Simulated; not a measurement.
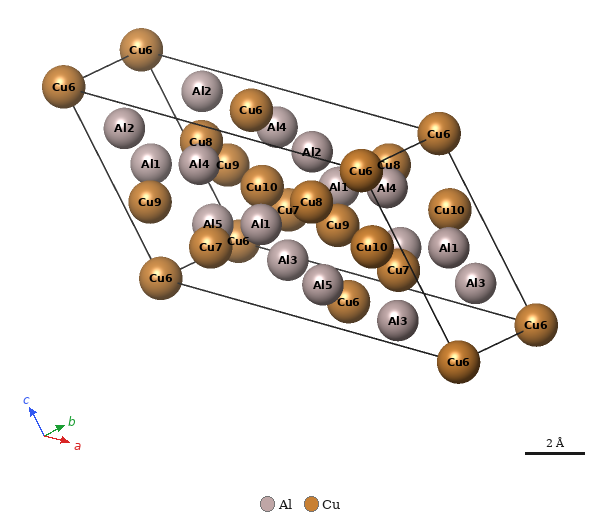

Fig. 1: The structure as given in the input (spheres-only view of the cell 2 times as large as that of the calculation, set on its symmetry axes, seen at an oblique angle; atoms are numbered from 1 in the order of the input). An atom can appear more than once, as a periodic image.

# Two runs on AlCu

System: AlCu (C2/m, 10 atoms in the cell).
Method of the first run: DFT, PBEsol, plane waves, PAW, no spin polarisation.

The structure derives from an entry of the Crystallography Open Database. Text and figures count atoms from 1; the logs count them from 0 in places.

### Input file, the first run
```yaml
crystal:
  lattice:
    - [6.449774837, -2.1916869643, 0.0143785745]
    - [6.449774837, 2.1916869643, 0.0143785745]
    - [-4.2208642027, 0.0, 6.052335056]
  atoms:
    - { symbol: Al, position: [0.5, 0.5, 0.5] }
    - { symbol: Al, position: [0.1552479929, 0.1552479929, 0.8508487233] }
    - { symbol: Al, position: [0.8447520071, 0.8447520071, 0.1491512767] }
    - { symbol: Al, position: [0.377745742, 0.377745742, 0.7613052966] }
    - { symbol: Al, position: [0.622254258, 0.622254258, 0.2386947034] }
    - { symbol: Cu, position: [0.0, 0.0, 0.0] }
    - { symbol: Cu, position: [0.2581240843, 0.2581240843, 0.2770248987] }
    - { symbol: Cu, position: [0.7418759157, 0.7418759157, 0.7229751013] }
    - { symbol: Cu, position: [0.1095163108, 0.1095163108, 0.4464276661] }
    - { symbol: Cu, position: [0.8904836892, 0.8904836892, 0.5535723339] }
  symmetry: { detect: false }
basis:
  ecutwfc: 420
  ecutrho_ratio: 8
kpoints:
  mp_grid: { grid: [10, 10, 8] }
hamiltonian:
  xc: pbesol
scf:
  occupations: { method: gaussian, width: 0.15 }
  convergence: { dr2_threshold: 1.0e-08 }
output:
  forces: true
  eigenvalues: true
  stress: true
```

Command:
```bash
dft run input.yaml --threads 2 --pin off --max-ram 5120MiB --backend cpu --events-out ev --progress --plain --runs-dir out
```

Hardware: 2 threads of Oxide Virtual Turin-like (Zen 5), 32 GiB of memory available, shared host.

### Output, shortened to warnings, some set-up lines, iterations and results (the first run)
```
Warning: output.stress: scf.convergence.dr2_threshold = 1e-8 eV is looser than the 1e-9 eV advised for a printed stress (1e-10 eV for each atom of the cell: 10). What an SCF threshold leaves in a stress goes as its square root, and in the free energy as the threshold itself, and one threshold admits the most on a small cell: of the crystals measured, under no hybrid functional and no lock of the …
Basis set: ecut = 420 eV, 3387 PW (Γ), exchange–correlation on 144×144×144 points (8 copies of the dense FFT grid, shifted against one another)
Symmetry: 1 space group operations
k-points: 404 of 800 (time reversal used)
Initial density: superposition of atomic densities (neutral atoms: chi_scale 0, normalization atom), corrected by the library's trained network
[...]
SCF iter   1: F=—  HF=-35566.603659 eV  |F-HF|=—  |Δ(HF+E_count)|=         —  Δρ=9.66e-3  dr2=8.77e-2  ethr=1.77e-3  ⟨swp⟩=7.1  Hψ=106769  notcnv=0  defer=31
SCF iter   2: F=—  HF=-35566.586547 eV  |F-HF|=—  |Δ(HF+E_count)|=   1.71e-2  Δρ=1.20e-3  dr2=4.26e-3  ethr=7.97e-5  ⟨swp⟩=2.0  Hψ=42002  notcnv=0  defer=34
SCF iter   3: F=—  HF=-35566.585552 eV  |F-HF|=—  |Δ(HF+E_count)|=   9.95e-4  Δρ=1.17e-3  dr2=2.80e-3  ethr=3.87e-6  ⟨swp⟩=2.2  Hψ=35448  notcnv=0  defer=34
SCF iter   4: F=—  HF=-35566.584965 eV  |F-HF|=—  |Δ(HF+E_count)|=   5.87e-4  Δρ=4.89e-4  dr2=6.62e-4  ethr=2.55e-6  ⟨swp⟩=1.1  Hψ=25221  notcnv=0  defer=34
SCF iter   5: F=—  HF=-35566.584814 eV  |F-HF|=—  |Δ(HF+E_count)|=   1.51e-4  Δρ=1.23e-4  dr2=4.99e-5  ethr=6.01e-7  ⟨swp⟩=2.0  Hψ=38741  notcnv=0  defer=34
SCF iter   6: F=—  HF=-35566.584799 eV  |F-HF|=—  |Δ(HF+E_count)|=   1.54e-5  Δρ=6.84e-5  dr2=9.24e-6  ethr=4.54e-8  ⟨swp⟩=2.0  Hψ=38987  notcnv=0  defer=34
SCF iter   7: F=—  HF=-35566.584832 eV  |F-HF|=—  |Δ(HF+E_count)|=   3.30e-5  Δρ=4.83e-5  dr2=3.90e-6  ethr=8.40e-9  ⟨swp⟩=2.0  Hψ=44549  notcnv=0  defer=34
SCF iter   8: F=—  HF=-35566.584831 eV  |F-HF|=—  |Δ(HF+E_count)|=   7.37e-7  Δρ=7.11e-6  dr2=2.61e-7  ethr=3.55e-9  ⟨swp⟩=2.0  Hψ=36037  notcnv=0  defer=34
SCF iter   9: F=-35566.584831 eV  HF=-35566.584831 eV  |F-HF|=5.09e-9  |Δ(HF+E_count)|=   3.79e-8  Δρ=1.50e-6  dr2=6.10e-9  ethr=9.09e-12  ⟨swp⟩=7.7  Hψ=130340  notcnv=0
SCF 1 converged in 9 iterations: F = -35566.584831 eV  dr2 = 6.10e-9
SCF converged after 9 iterations
Free energy (F): -35566.584831 eV
Harris-Foulkes:  -35566.584831 eV  (|F-HF|=5.09e-9)
Internal energy: -35566.554134 eV  (E = F + TS)
E sigma→0 (E₀):  -35566.569483 eV
Entropy (-TS):   -0.030697 eV (-3.070 meV/atom)
Fermi energy:    9.081334 eV
--- Per-component energies (eV) ---
  E_band       = -2485.794524
  E_kinetic    = 1592.007115
  E_local      = -29743.688961  (includes V_loc(G=0)·N_el)
  E_nonlocal   = 2005.499545
  E_hartree    = 13317.693158
  E_xc         = -630.528486
  E_vxc        = -707.699899  (∫ρ·V_xc dr)
  E_paw        = -10405.169997  (= ΣΔE_a)
  E_vpaw       = -2267.306900  (= ΣTr[D̂ρ^β])
  E_aug_tail   = 0.000304  (compensation charges beyond the density's cutoff)
  E_ewald      = -11703.493518
  E_core_change = 1.126706  (= ΣΔE_core)
  E_smearing   = -0.030697  (= −TS)
  E_closure    = -0.000000  (closes the sum)
  Σ components = -35566.584831   (vs F -35566.584831, Δ=0.00e0)
--- Forces (eV/Å), atoms counted from 1 ---
  atom   1  Al    -0.00000005     0.00000006     0.00000000
  atom   2  Al    -0.00240213    -0.00000001    -0.09258287
  atom   3  Al     0.00240208    -0.00000000     0.09258294
  atom   4  Al    -0.01183919     0.00000003    -0.15923044
  atom   5  Al     0.01183922     0.00000001     0.15923045
  atom   6  Cu    -0.00000008     0.00000010     0.00000004
  atom   7  Cu     0.00636121     0.00000013    -0.06987426
  atom   8  Cu    -0.00636128     0.00000007     0.06987445
  atom   9  Cu     0.02840191     0.00000019    -0.02113466
  atom  10  Cu    -0.02840209     0.00000028     0.02113493
  max |Σ_I F_I| component: 8.67e-7 eV/Å
--- Stress (GPa, compression-positive) ---
      -16.252962      -0.000000      -0.885092
       -0.000000     -17.391751      -0.000000
       -0.885092      -0.000000     -17.459866
  P = ⅓ Tr σ = -17.0349 GPa (-170.349 kbar)
```

The input of the second run differs as follows (lines with − go, lines with + come):
```diff
-  symmetry: { detect: false }
-  ecutrho_ratio: 8
-  convergence: { dr2_threshold: 1.0e-08 }
```

How does the second run compare with the first run?

The energy doesn't change within 0.01 meV per atom. The number of SCF iterations is the same. The irreducible k-points go from 404 to 227. On the same kind of shared host the second run took about 0.28 times as long.

### Output, shortened to warnings, some set-up lines, iterations and results (the second run)
```
Basis set: ecut = 420 eV, 3387 PW (Γ), exchange–correlation on 96×96×100 points (8 copies of the dense FFT grid, shifted against one another)
Symmetry: 4 space group operations
k-points: 227 of 800
Initial density: superposition of atomic densities (neutral atoms: chi_scale 0, normalization atom), corrected by the library's trained network
[...]
SCF iter   1: F=—  HF=-35566.603642 eV  |F-HF|=—  |Δ(HF+E_count)|=         —  Δρ=9.66e-3  dr2=8.77e-2  ethr=1.77e-3  ⟨swp⟩=7.1  Hψ=59984  notcnv=0  defer=16
SCF iter   2: F=—  HF=-35566.586559 eV  |F-HF|=—  |Δ(HF+E_count)|=   1.71e-2  Δρ=1.20e-3  dr2=4.25e-3  ethr=7.97e-5  ⟨swp⟩=2.0  Hψ=23624  notcnv=0  defer=20
SCF iter   3: F=—  HF=-35566.585568 eV  |F-HF|=—  |Δ(HF+E_count)|=   9.91e-4  Δρ=1.17e-3  dr2=2.80e-3  ethr=3.87e-6  ⟨swp⟩=2.2  Hψ=19719  notcnv=0  defer=20
SCF iter   4: F=—  HF=-35566.584980 eV  |F-HF|=—  |Δ(HF+E_count)|=   5.88e-4  Δρ=4.88e-4  dr2=6.61e-4  ethr=2.55e-6  ⟨swp⟩=1.1  Hψ=14166  notcnv=0  defer=20
SCF iter   5: F=—  HF=-35566.584830 eV  |F-HF|=—  |Δ(HF+E_count)|=   1.50e-4  Δρ=1.23e-4  dr2=4.99e-5  ethr=6.01e-7  ⟨swp⟩=2.0  Hψ=21787  notcnv=0  defer=20
SCF iter   6: F=—  HF=-35566.584850 eV  |F-HF|=—  |Δ(HF+E_count)|=   2.05e-5  Δρ=6.93e-5  dr2=9.38e-6  ethr=4.54e-8  ⟨swp⟩=2.0  Hψ=21881  notcnv=0  defer=20
SCF iter   7: F=—  HF=-35566.584850 eV  |F-HF|=—  |Δ(HF+E_count)|=   6.82e-7  Δρ=4.78e-5  dr2=3.88e-6  ethr=8.53e-9  ⟨swp⟩=2.0  Hψ=24742  notcnv=0  defer=20
SCF iter   8: F=—  HF=-35566.584849 eV  |F-HF|=—  |Δ(HF+E_count)|=   7.22e-7  Δρ=7.35e-6  dr2=2.69e-7  ethr=3.53e-9  ⟨swp⟩=2.0  Hψ=20168  notcnv=0  defer=20
SCF iter   9: F=-35566.584849 eV  HF=-35566.584849 eV  |F-HF|=5.30e-9  |Δ(HF+E_count)|=   4.29e-8  Δρ=1.49e-6  dr2=6.26e-9  ethr=9.09e-11  ⟨swp⟩=8.7  Hψ=59706  notcnv=0
SCF 1 converged in 9 iterations: F = -35566.584849 eV  dr2 = 6.26e-9
SCF converged after 9 iterations
Free energy (F): -35566.584849 eV
Harris-Foulkes:  -35566.584849 eV  (|F-HF|=5.30e-9)
Internal energy: -35566.554152 eV  (E = F + TS)
E sigma→0 (E₀):  -35566.569500 eV
Entropy (-TS):   -0.030697 eV (-3.070 meV/atom)
Fermi energy:    9.081334 eV
--- Per-component energies (eV) ---
  E_band       = -2485.794507
  E_kinetic    = 1592.007115
  E_local      = -29743.689724  (includes V_loc(G=0)·N_el)
  E_nonlocal   = 2005.499575
  E_hartree    = 13317.692941
  E_xc         = -630.528482
  E_vxc        = -707.699910  (∫ρ·V_xc dr)
  E_paw        = -10405.170032  (= ΣΔE_a)
  E_vpaw       = -2267.306826  (= ΣTr[D̂ρ^β])
  E_aug_tail   = 0.001266  (compensation charges beyond the density's cutoff)
  E_ewald      = -11703.493518
  E_core_change = 1.126706  (= ΣΔE_core)
  E_smearing   = -0.030697  (= −TS)
  E_closure    = -0.000000  (closes the sum)
  Σ components = -35566.584849   (vs F -35566.584849, Δ=0.00e0)
--- Forces (eV/Å), atoms counted from 1 ---
  atom   1  Al     0.00000000     0.00000000    -0.00000000
  atom   2  Al    -0.00240198     0.00000000    -0.09258287
  atom   3  Al     0.00240198     0.00000000     0.09258287
  atom   4  Al    -0.01183888     0.00000000    -0.15923018
  atom   5  Al     0.01183888    -0.00000000     0.15923018
  atom   6  Cu     0.00000000     0.00000000     0.00000000
  atom   7  Cu     0.00636049     0.00000000    -0.06987150
  atom   8  Cu    -0.00636049    -0.00000000     0.06987150
  atom   9  Cu     0.02840074     0.00000000    -0.02113557
  atom  10  Cu    -0.02840074    -0.00000000     0.02113557
  max |Σ_I F_I| component: 5.90e-17 eV/Å
--- Stress (GPa, compression-positive) ---
      -16.252949       0.000000      -0.885081
        0.000000     -17.391778       0.000000
       -0.885081       0.000000     -17.459875
  P = ⅓ Tr σ = -17.0349 GPa (-170.349 kbar)
```

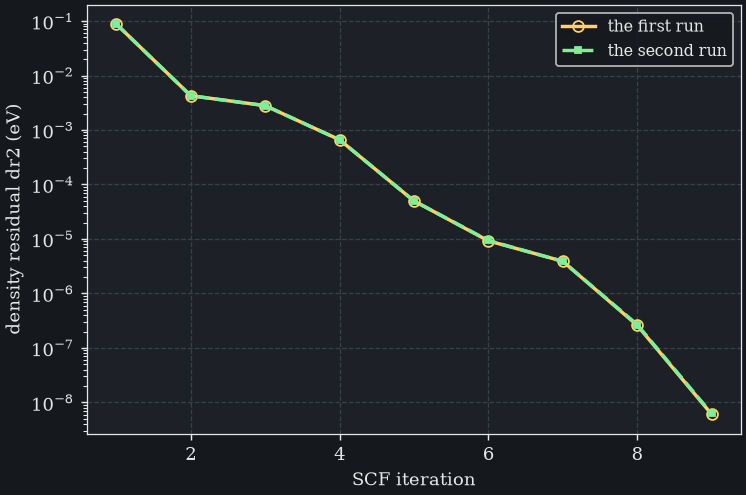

Fig. 2: Convergence of the two runs: density residual dr2 against the SCF iteration. The first run takes 9 iterations in all, and the second run takes 9.

### The two runs side by side

```tsv
quantity	the first run	the second run
outcome	converged	converged
free energy per atom (eV)	−3556.6585	−3556.6585
energy per atom, smearing taken to zero (eV)	−3556.6569	−3556.6570
gap on the mesh (eV)	0.00	0.00
pressure (GPa)	−17.03	−17.03
largest force (eV/Å)	0.160	0.160
SCF iterations	9	9
irreducible k-points	404	227
plane waves at Γ	3387	3387
wall time (shared host)	2.5 min	42 s
```

For both runs: The cell is under a tension of 17.0 GPa at this level, so it is not at its volume of zero pressure. For the first run: Warnings: the SCF threshold is looser than advised for the printed stress.
